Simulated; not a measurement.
## MnO₂: an electron-density study

Space group R-3m; the calculation finds a residual pressure of about 5 GPa at this fixed cell; spin-polarised. Net moment 3.0 μB in the 3-atom cell of the calculation; not all magnetic orders were tried. The cell comes from a database of computed structures, not from a measurement.

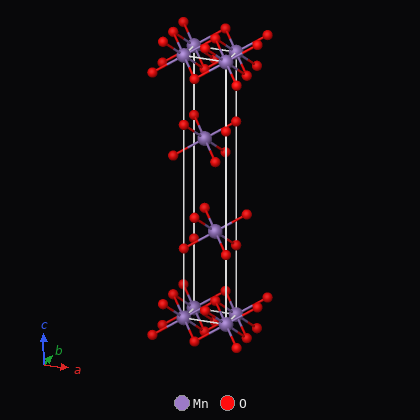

The conventional cell.

Input

```
crystal:
  lattice:
    - [-1.4284348394, 2.4741217171, 0.0]
    - [-2.8568696788, 0.0, 0.0]
    - [-1.4284348394, 0.824707239, 4.5839315268]
  atoms:
    - { symbol: Mn, position: [0.0, 0.0, 0.0], spin: 4.0 }
    - { symbol: O, position: [0.73563551, 0.73563551, 0.79309347] }
    - { symbol: O, position: [0.26436449, 0.26436449, 0.20690653] }
magnetization:
  spin_polarized: true
basis:
  ecutwfc: 420
  fft_grid_basis: typed
kpoints:
  mp_grid: { grid: [12, 12, 12] }
hamiltonian:
  xc: pbe
scf:
  occupations: { method: gaussian, width: 0.05 }
output:
  forces: true
  stress: true
  eigenvalues: true
  bader: true
  write_density: true
  volumetric_format: npy
  populations: true
  elf: true
```

Run with:

```sh
dft run input.yaml --threads 2 --pin off --max-ram 4096MiB --backend cpu --events-out ev --progress --plain --runs-dir out
```

The picture shows the conventional cell (a = 2.86 Å, b = 2.86 Å, c = 13.75 Å, α = 90.00°, β = 90.00°, γ = 120.00°).

All numbers below come from an electronic-structure code, DFT PBE, scalar-relativistic, plane waves, PAW.

Core electrons are frozen (PAW), so the maps are meaningful between the atoms, not at the nuclei.

### 1. Bonding charge

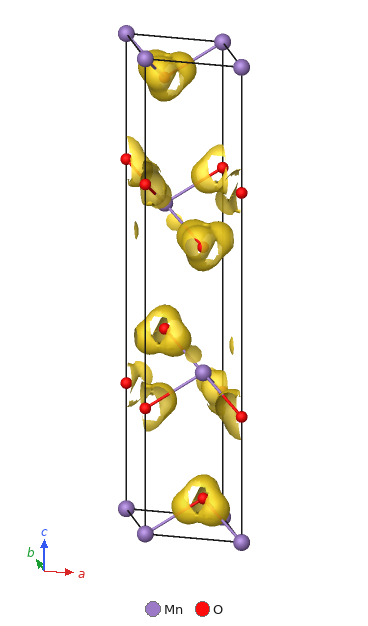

Density of the crystal less the sum of free-atom densities: yellow surfaces at +0.1, none at −0.1 e/Å³, in the conventional cell seen slightly off an axis (the regions close to the nuclei are left out). Cores are masked to 0.9 Å (Mn) and 0.6 Å (O).

Q: Read the map: where is density gained and where lost?

A: Mn–O (1.90 Å): Δρ is +0.1 e/Å³ at the midpoint (close to a masked core, so read it with care).
Mn–Mn (2.86 Å): Δρ is −0.015 e/Å³ at the midpoint.
Over the whole cell, outside the masked cores, the largest gain lies at the edge of the masked core of O, and the largest loss, 0.06 e/Å³, lies 1.2 Å from a manganese nucleus and 1.5 Å from an oxygen one.
The rearranged charge, half the integral of |Δρ|, is about 0.23 e an atom.
Bader charges: Mn +1.86 and O −0.93 e.

### 2. States by energy

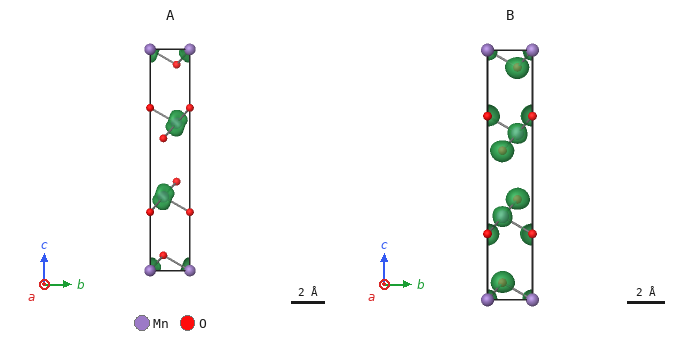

MnO₂: densities of the states in two energy windows, as isosurfaces (each at a level of its own) in the conventional cell.

Q: Match the panels to the energy ranges (zero at the valence-band maximum): −4.7 to −2.3 eV and +0.9 to +1.5 eV.

A: Panel A: +0.9 to +1.5 eV, the bottom of the conduction band, mainly Mn 3d (90 %) and O 2p (10 %).
Panel B: −4.7 to −2.3 eV, the middle third of the upper valence band, mainly O 2p (70 %) and Mn 3d (30 %).
The characters are Löwdin shares on a minimal set of atomic orbitals.

### 3. Moving an atom

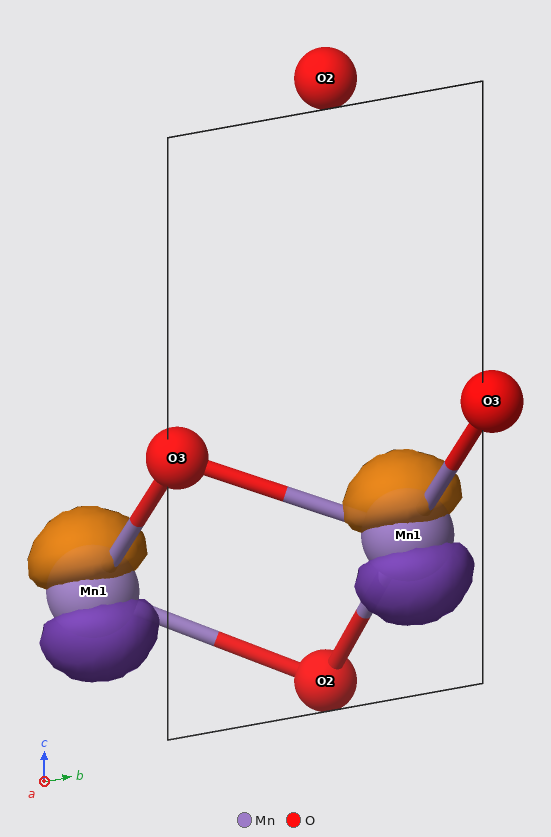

MnO₂: one atom of the 3-atom cell (and its periodic copies) was moved a little. Density after less density before, orange at +0.8 and purple at −0.8 e/Å³, seen along the a axis; cell a = 2.86 Å, b = 2.86 Å, c = 4.87 Å, α = 72.95°, β = 72.95°, γ = 60.00°. The lobes lie largely inside the PAW sphere, where the density is a smoothed one.

Q: Find the displaced atom and its direction.

A: Mn1 moved towards the orange lobe, upwards in the picture. In the run the shift was 0.05 Å roughly along [0 −1 2] in the axes of the cell drawn.

Q: What restoring force does the calculation give for this move?

A: The force on it changes by 1.30 eV/Å along the move, against it: a stiffness of about 26 eV/Å² for this sublattice shift.

### 4. Change of volume

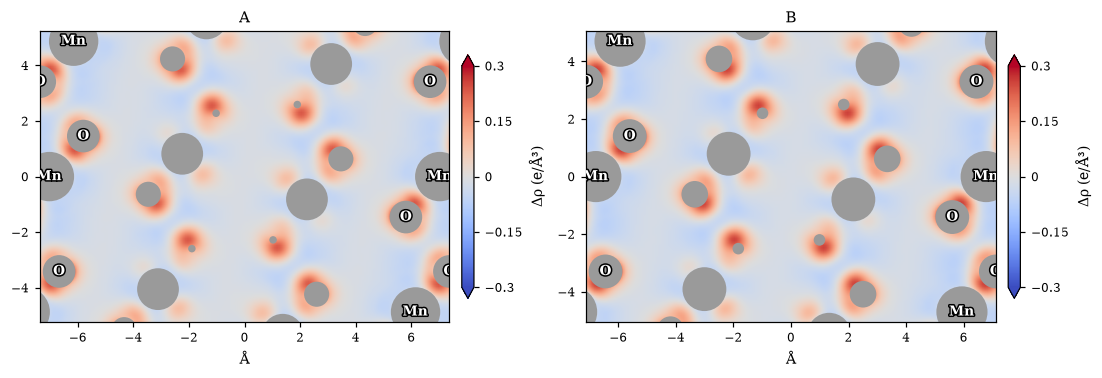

MnO₂: deformation density on the (111) plane of the conventional cell at two volumes, with the same fractional coordinates and one colour scale. Grey discs cover the cores. Panel B has 90 % of the volume of panel A.

Q: How do bonds, bonding charge and pressure respond to this change of volume?

A: The pressure is 5 GPa in A and 33 GPa in B.
- Bader charges in A: Mn +1.86 and O −0.93 e; in B: Mn +1.88 and O −0.94 e.
- The rearranged charge is 0.23 e an atom in A and 0.23 e in B.
- The net moment is 3.00 μB a cell in A and 3.00 μB in B.
- The scaled cell isn't relaxed: forces reach 2.0 eV/Å.

### 5. Putting it together

Charge passes from Mn (Pauling electronegativity 1.55) to O (3.44), the direction that the scale predicts; the Bader charges fall short of whole formal charges, as they usually do. The two pressures give a mean stiffness −ΔP/Δln V of about 265 GPa over this range, with the atoms held at their fractional positions.

Run times: 29 s (base cell), 7.2 s (state densities), 36 s (moved atom) and 26 s (scaled cell), on 2 threads of Intel(R) Xeon(R) Platinum 8259CL CPU @ 2.50GHz (Skylake/Cascade Lake), with other jobs on the host.
